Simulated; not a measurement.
SrBe15Te16: several calculations on one system

Part 1: Relaxation

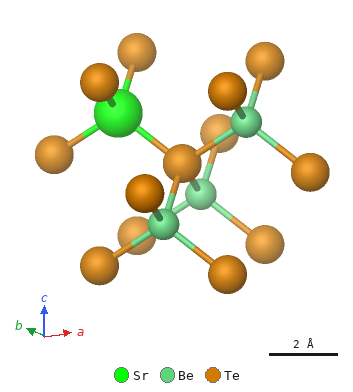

This is the input geometry for a relaxation of a defect cell of composition SrBe₁₅Te₁₆. The picture is a ball-and-stick view of the atoms within 4.2 Å of the atom that moves most (axes of the conventional cell (2 times the calculation's cell) (origin shifted)), seen from a free direction. Lengths and directions refer to the drawn axes.

Case: Sr on a Be site (a), charge +0, atoms relaxed at the host's cell.

Theory: DFT PBEsol, scalar-relativistic, plane waves, PAW.

The input:
```yaml
crystal:
  lattice:
    - [5.6059105095, 5.6059105095, 5.6059105095]
    - [-5.6059105095, 5.6059105095, -5.6059105095]
    - [-5.6059105095, -5.6059105095, 5.6059105095]
  atoms:
    - { symbol: Sr, position: [0.5, 0.75, 0.75] }
    - { symbol: Be, position: [0.5, 0.5, 0.0] }
    - { symbol: Be, position: [0.75, 0.5, 0.75] }
    - { symbol: Be, position: [0.5, 0.25, 0.25] }
    - { symbol: Be, position: [0.75, 0.25, 0.0] }
    - { symbol: Be, position: [0.0, 0.25, 0.75] }
    - { symbol: Be, position: [0.5, 0.0, 0.5] }
    - { symbol: Be, position: [0.75, 0.0, 0.25] }
    - { symbol: Be, position: [0.0, 0.0, 0.0] }
    - { symbol: Be, position: [0.25, 0.0, 0.75] }
    - { symbol: Be, position: [0.75, 0.75, 0.5] }
    - { symbol: Be, position: [0.0, 0.75, 0.25] }
    - { symbol: Be, position: [0.25, 0.75, 0.0] }
    - { symbol: Be, position: [0.0, 0.5, 0.5] }
    - { symbol: Be, position: [0.25, 0.5, 0.25] }
    - { symbol: Be, position: [0.25, 0.25, 0.5] }
    - { symbol: Te, position: [0.75, 0.0, 0.0] }
    - { symbol: Te, position: [0.75, 0.75, 0.25] }
    - { symbol: Te, position: [0.0, 0.75, 0.0] }
    - { symbol: Te, position: [0.75, 0.5, 0.5] }
    - { symbol: Te, position: [0.0, 0.5, 0.25] }
    - { symbol: Te, position: [0.25, 0.5, 0.0] }
    - { symbol: Te, position: [0.75, 0.25, 0.75] }
    - { symbol: Te, position: [0.0, 0.25, 0.5] }
    - { symbol: Te, position: [0.25, 0.25, 0.25] }
    - { symbol: Te, position: [0.5, 0.25, 0.0] }
    - { symbol: Te, position: [0.0, 0.0, 0.75] }
    - { symbol: Te, position: [0.25, 0.0, 0.5] }
    - { symbol: Te, position: [0.5, 0.0, 0.25] }
    - { symbol: Te, position: [0.25, 0.75, 0.75] }
    - { symbol: Te, position: [0.5, 0.75, 0.5] }
    - { symbol: Te, position: [0.5, 0.5, 0.75] }
  host:
    lattice:
      - [0.0, 2.8029552548, 2.8029552548]
      - [2.8029552548, 0.0, 2.8029552548]
      - [2.8029552548, 2.8029552548, 0.0]
    atoms:
      - { symbol: Be, position: [0.0, 0.0, 0.0] }
      - { symbol: Te, position: [0.75, 0.75, 0.75] }
basis:
  ecutwfc: 420
  xc_grid: 2
kpoints:
  mp_grid: { grid: [2, 2, 2], shift: [0.5, 0.5, 0.5] }
hamiltonian:
  xc: pbesol
scf:
  occupations: { method: gaussian, width: 0.01 }
output:
  forces: true
  stress: false
  eigenvalues: true
  charged_corrections:
    defect_position: [0.5, 0.75, 0.75]
    epsilon: [[8.5625, 0.0, 0.0], [0.0, 8.5625, 0.0], [0.0, 0.0, 8.5625]]
  write_density: true
  write_potential: true
  elf: true
  volumetric_format: npy
relax:
  adjacent_minimum: "off"
  f_tol: 0.025
  max_steps: 45
```

Launched with:
```bash
dft run input.yaml --threads 4 --pin off --max-ram 6144MiB --backend cpu --events-out ev --progress --plain --runs-dir out
```

What does the optimiser find from here?

Answer. The largest moves, 0.52 Å, are those of Te17, Te30, Te31 and Te32. Te30 goes along [1 −1 −1]. Largest moves by element: Te 0.52 Å, Be 0.10 Å. Sr stays in place. The lattice vectors keep their values. Near-neighbour distances that change, for instance: Sr1–Te17 2.427 → 2.943 Å, Be10–Te30 2.427 → 2.377 Å, Be10–Te27 2.427 → 2.397 Å, Be10–Te26 2.427 → 2.432 Å. Bond angles that change, for instance: Te27–Be10–Te30 109.5° → 98.6°, Sr1–Te30–Be10 109.5° → 99.2°, Be10–Te30–Be13 109.5° → 117.5°. After 4 geometry steps the energy has fallen by 6.797 eV per cell of the calculation. Largest force component: 4.6 eV/Å at the start, 0.013 eV/Å at the end.

After the run, drawn alike:

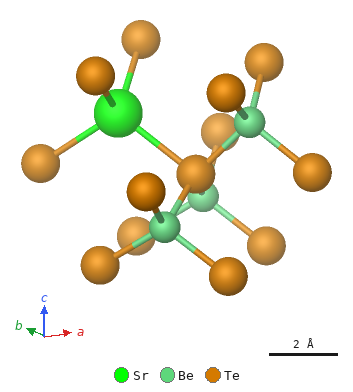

Part 2: Relaxation

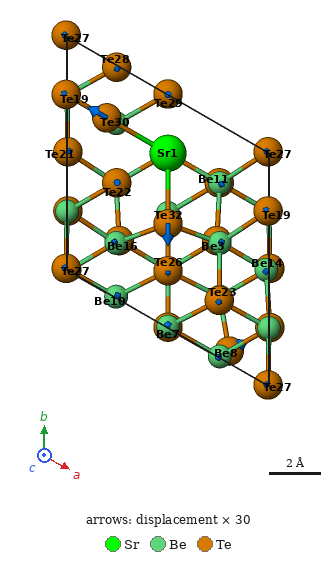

This is a relaxation of a defect cell of composition SrBe15Te16 (cell charge +1). The starting structure is drawn; blue arrows show the displacements, magnified 30 times.

The picture is a ball-and-stick view of the cell of the calculation, seen along the c axis.

Case: Sr on a Be site (a), charge +1, atoms relaxed at the host's cell.

Computed with DFT PBEsol, scalar-relativistic, plane waves, PAW. (plane-wave cutoff 420 eV; k-point mesh 2 × 2 × 2; occupations gaussian; smearing width 0.01 eV; mesh shifted by (0.5, 0.5, 0.5); collinear spin; atoms relaxed in a fixed cell; force threshold 0.025 eV/Å; at most 45 steps)

> What happened in the run?

The largest moves, 0.032 Å, are those of Te atoms. Largest moves by element: Te 0.032 Å, Be 0.009 Å. Sr stays in place. The lattice vectors keep their values. Near-neighbour distances that change, for instance: Sr–Te 2.943 → 2.975 Å, Be–Te 2.397 → 2.409 Å, Be–Te 2.432 → 2.424 Å. The energy falls by 24.9 meV per cell of the calculation in 1 accepted move (2 points after the start). Largest force component: 0.14 eV/Å at the start, 0.007 eV/Å at the end. The line search rejected the trial step at point 1 of the run, counted from 0. Cost: 24 s on 4 threads of AMD EPYC 9R45 96-Core Processor (Zen 5) (shared host), peak memory 2.6 GiB.

Limits of the set-up: the cell is charged, on a uniform background, and energies carry no finite-size correction.

Part 3: Defect

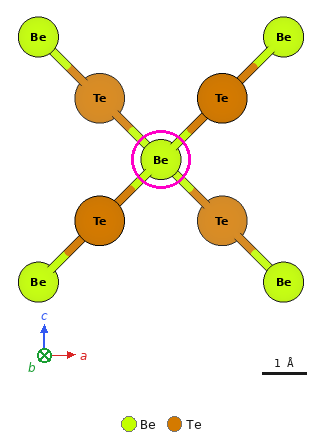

Perfect BeTe. A ball-and-stick model of the atoms within 4.6 Å of one point, in a slice 5.0 Å thick across the line of sight, seen along the b axis.

All numbers below come from an electronic-structure code, DFT PBEsol, scalar-relativistic, plane waves, PAW. Settings: plane-wave cutoff 420 eV; k-point mesh 2 × 2 × 2; occupations gaussian; smearing width 0.01 eV; mesh shifted by (0.5, 0.5, 0.5); collinear spin. The cell is small and the k-mesh coarse, so the numbers are rough. A uniform background neutralises the charged cell. The axes drawn are those of the host's conventional cell.

A beryllium atom is replaced by strontium at the ringed place, in charge state +1. The supercell has 32 sites, and the atoms are relaxed at the host's cell.

Q: How do the neighbours respond?

A: In the host the Be atom has 4 Te at 2.43 Å; the Sr atom ends with 4 Te at 2.97 Å. Of the host's atoms, a tellurium atom moves furthest from its site, by 0.55 Å.

The relaxed defect, seen from the same direction:

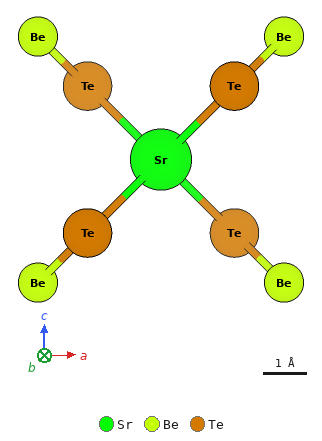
